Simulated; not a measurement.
A series of calculations on SrHg

**1. Relaxation**

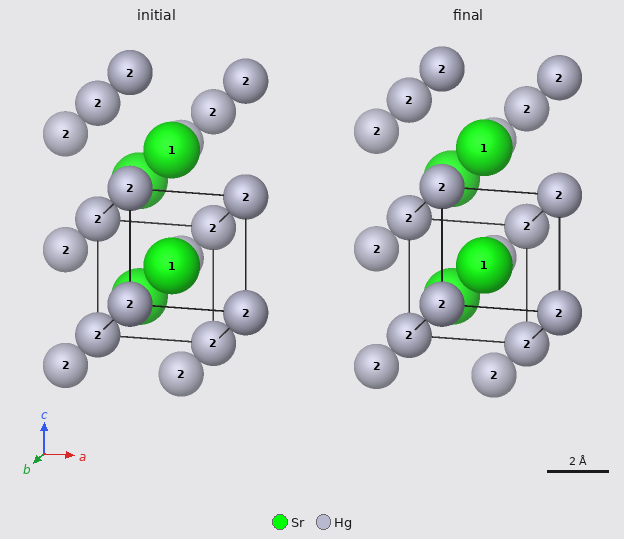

The structure of crystalline SrHg (set up in Pm-3m) before (left) and after (right) a relaxation, at one scale.

A spheres-only model of the cell of the calculation, repeated 1 × 2 × 2 with one cell outlined, seen from a free direction.

Level of theory: DFT PBE, scalar-relativistic, plane waves, PAW.

Input file:
```yaml
crystal:
  lattice:
    - [3.955, 0.0, 0.0]
    - [0.0, 3.955, 0.0]
    - [0.0, 0.0, 3.955]
  atoms:
    - { symbol: Sr, position: [0.5, 0.5, 0.5] }
    - { symbol: Hg, position: [0.0, 0.0, 0.0] }
basis:
  ecutwfc: 420
kpoints:
  mp_grid: { grid: [10, 10, 10] }
hamiltonian:
  xc: pbe
scf:
  occupations: { method: gaussian, width: 0.1 }
output:
  forces: true
  stress: true
  eigenvalues: true
relax:
  adjacent_minimum: "off"
  f_tol: 0.005
  max_steps: 80
  cell: { stress_tol: 0.05 }
```

Run as
```bash
dft run input.yaml --threads 1 --pin off --max-ram 2560MiB --backend cpu --events-out ev --progress --plain --runs-dir out
```

> What changed between the two?

Over 2 accepted moves (3 points after the start) the energy falls by 12.8 meV per cell of the calculation. All forces vanish by symmetry, so only the cell relaxes. Pressure: 1.45 GPa at the start and 0.02 GPa at the end. The SCF was repeated once at an unchanged geometry on a basis and grid sized afresh for the cell, which shifted the energy by 0.4 meV per cell of the calculation at most. The atoms keep their places relative to the cell (all moves are under 0.005 Å). The drawn cell changes as follows: a = b = c 3.955 → 4.016 Å (+1.5 %); the volume changes by +4.7 %. Some distances before and after: Sr1–Hg2 3.425 → 3.478 Å. The space group stays Pm-3m (No. 221).

**2. Relaxation**

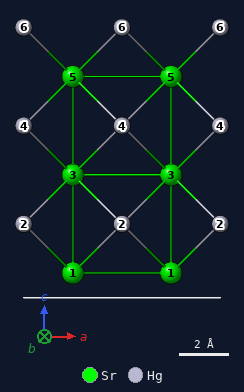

A slab of composition SrHg (cut from the Pm-3m phase), before the relaxation. Style: ball-and-stick. Shown: the 2 × 2 repeat of the cell, outlined in the plane, without the vacuum, along the b axis.

Case: (1 0 0) slab, atoms relaxed. The slab is the (1 0 0) face of SrHg.

Theory: DFT PBE, scalar-relativistic, plane waves, PAW.

Input file:
```yaml
crystal:
  lattice:
    - [4.0159095797, 0.0, 0.0]
    - [0.0, 4.0159095797, 0.0]
    - [0.0, 0.0, 25.0397739492]
  atoms:
    - { symbol: Sr, position: [0.5, 0.5, 0.2995234707] }
    - { symbol: Hg, position: [0.0, 0.0, 0.3797140824] }
    - { symbol: Sr, position: [0.5, 0.5, 0.4599046941] }
    - { symbol: Hg, position: [0.0, 0.0, 0.5400953059] }
    - { symbol: Sr, position: [0.5, 0.5, 0.6202859176] }
    - { symbol: Hg, position: [0.0, 0.0, 0.7004765293] }
basis:
  ecutwfc: 420
kpoints:
  mp_grid: { grid: [9, 9, 1] }
hamiltonian:
  xc: pbe
scf:
  occupations: { method: gaussian, width: 0.1 }
output:
  forces: true
  eigenvalues: true
  write_density: true
  write_potential: true
  elf: true
  volumetric_format: npy
relax:
  adjacent_minimum: "off"
  f_tol: 0.02
  max_steps: 60
efield:
  axis: 3
  dipole_correction: true
  ramp_width: 0.04
```

Launched with:
```bash
dft run input.yaml --threads 1 --pin off --max-ram 2560MiB --backend cpu --events-out ev --progress --plain --runs-dir out
```

Where does the relaxation end?

The energy falls by 19.2 meV per cell of the calculation in 2 accepted moves (3 points after the start). Largest force component: 0.21 eV/Å at the start, 0.013 eV/Å at the end. 1 step only repeated the SCF at the same geometry. Sr1 moves most relative to the layer's centre: 0.11 Å along the normal (+c). By element the largest moves are Sr 0.11 Å, Hg 0.06 Å. The cell doesn't change. Among the contacts that change: Sr1–Sr3 4.016 → 3.911 Å, Sr1–Hg2 3.478 → 3.385 Å, Sr5–Hg6 3.478 → 3.442 Å, Hg2–Sr3 3.478 → 3.514 Å.

Step by step:

```json
{"step": "0", "E − E(0), meV/atom": "0.00", "largest force component, eV/Å": "0.2147", "note": ""}
{"step": "1", "E − E(0), meV/atom": "-2.53", "largest force component, eV/Å": "0.1006", "note": ""}
{"step": "2", "E − E(0), meV/atom": "-3.19", "largest force component, eV/Å": "0.0128", "note": ""}
{"step": "3", "E − E(0), meV/atom": "-3.19", "largest force component, eV/Å": "0.0129", "note": "same geometry, SCF repeated"}
```

After the run, drawn alike:

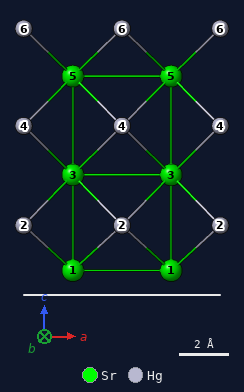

**3. A change**

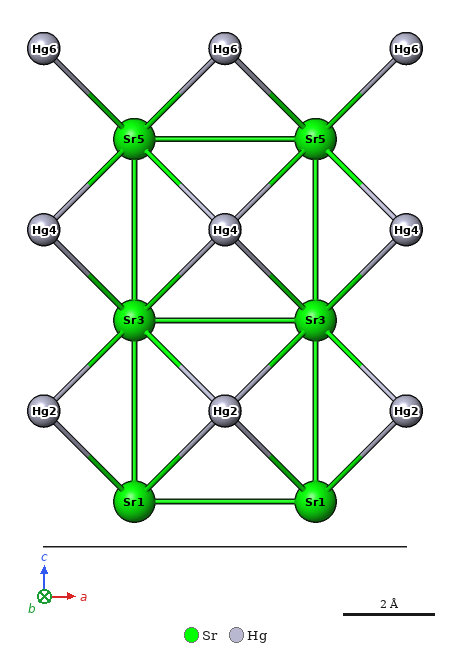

The starting point is a (1 0 0) slab of SrHg as cut from the relaxed bulk. Style: ball-and-stick. Shown: the 2 × 2 repeat of the cell, outlined in the plane, without the vacuum, along the b axis.

Computed with an electronic-structure code, DFT PBE, scalar-relativistic, plane waves, PAW. Set-up: plane-wave cutoff 420 eV; occupations gaussian; smearing width 0.1 eV; no spin polarisation. The k-mesh is chosen for each cell (9×9×9, 9×9×1).

Now this is done to it. The atoms of the slab are relaxed at the bulk's in-plane cell.

Question: What is the effect?

Answer: The surface energy (mean of the two faces) falls from 0.61 to 0.60 J/m². The top spacing, between the Hg and Sr planes, goes from 2.01 to 1.94 Å (−3.1 %), the bottom one (Sr to Hg) from 2.01 to 1.84 Å (−8.3 %). The cell stays as it was. Sr1 moves most relative to the layer's centre: 0.11 Å along the normal (+c). Largest moves by element: Sr 0.11 Å, Hg 0.06 Å. Near-neighbour distances before and after: Sr–Sr 4.016 → 3.911 to 4.026 Å, Hg–Sr 3.478 → 3.385 to 3.514 Å.

Drawn alike, the variant:

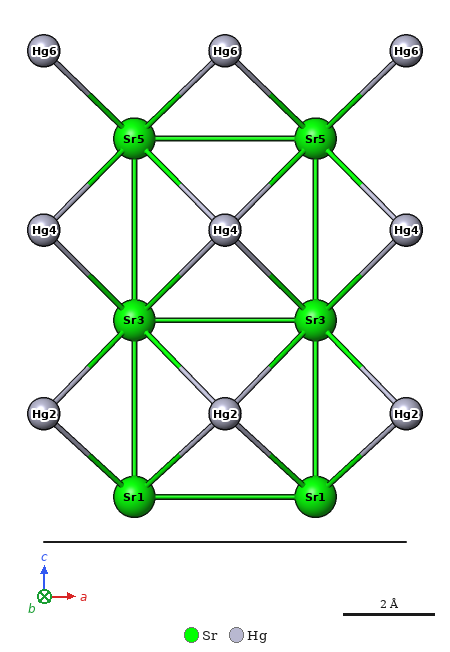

Wall-clock times, where recorded: PBE single point (2 runs, 2 to 6 atoms), 4.3 to 83 s each; PBE relaxation (6 atoms), 5 min. They ran on one thread of Arm Neoverse N1. The times give a sense of scale, and aren't a controlled comparison. The hosts were shared, and the program was a development build.
